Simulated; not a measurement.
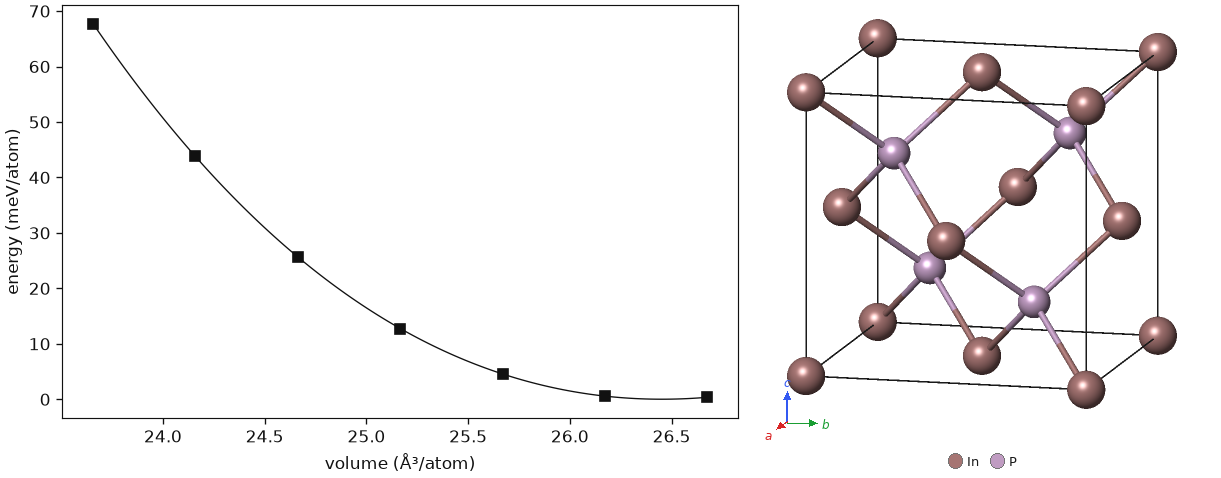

The figure shows the energy against volume for InP, space group F-43m (No. 216). The conventional cell is drawn beside the plot.

Structure:
```cif
data_structure
_symmetry_space_group_name_H-M 'P 1'
_symmetry_Int_Tables_number 1
_cell_length_a 4.1444
_cell_length_b 4.1444
_cell_length_c 4.1444
_cell_angle_alpha 60.000
_cell_angle_beta 60.000
_cell_angle_gamma 60.000
_cell_volume 50.33
loop_
_atom_site_label
_atom_site_type_symbol
_atom_site_fract_x
_atom_site_fract_y
_atom_site_fract_z
_atom_site_occupancy
In1 In 0.00000 0.00000 0.00000 1
P1 P 0.75000 0.75000 0.75000 1
```

Computed with an electronic-structure code: all-electron LAPW DFT, no spin polarisation; energies at scaled volumes of the given cell, shape and fractions fixed, counted from the fit's minimum, third-order Birch-Murnaghan fit. Level: PBE.

```json
{"setting": "k mesh", "value": "8×8×8"}
{"setting": "occupations", "value": "Fermi–Dirac"}
{"setting": "smearing width", "value": "0.05 eV"}
{"setting": "potentials", "value": "all electron LAPW, scalar relativistic"}
{"setting": "program settings", "value": "basis error eV/atom 0.0005"}
```

This calculation gives: equilibrium volume 26.45 Å³/atom and bulk modulus 59.6 GPa.

Now In is replaced by Ga on all its sites, which gives GaP in the same structure. The second calculation uses k mesh 8×8×8. How do these quantities change?

The equilibrium volume falls from 26.45 to 20.86 Å³/atom (−21 %) and the bulk modulus rises from 59.6 to 76.8 GPa (+29 %).

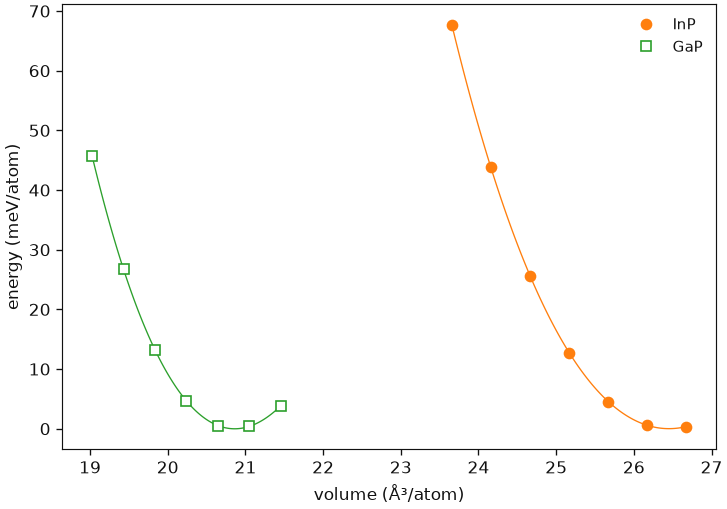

The two results together.

V0 and the bulk modulus come from third-order Birch–Murnaghan fits.

Of two timed runs behind this (PBE equation of state; inputs of 2 atoms), the shorter needed 79 s of wall time and the longer 2.6 min, on one thread of AMD EPYC 7R43 (Zen 3) or Arm Neoverse V2. The hosts were shared, and the program was a development build.
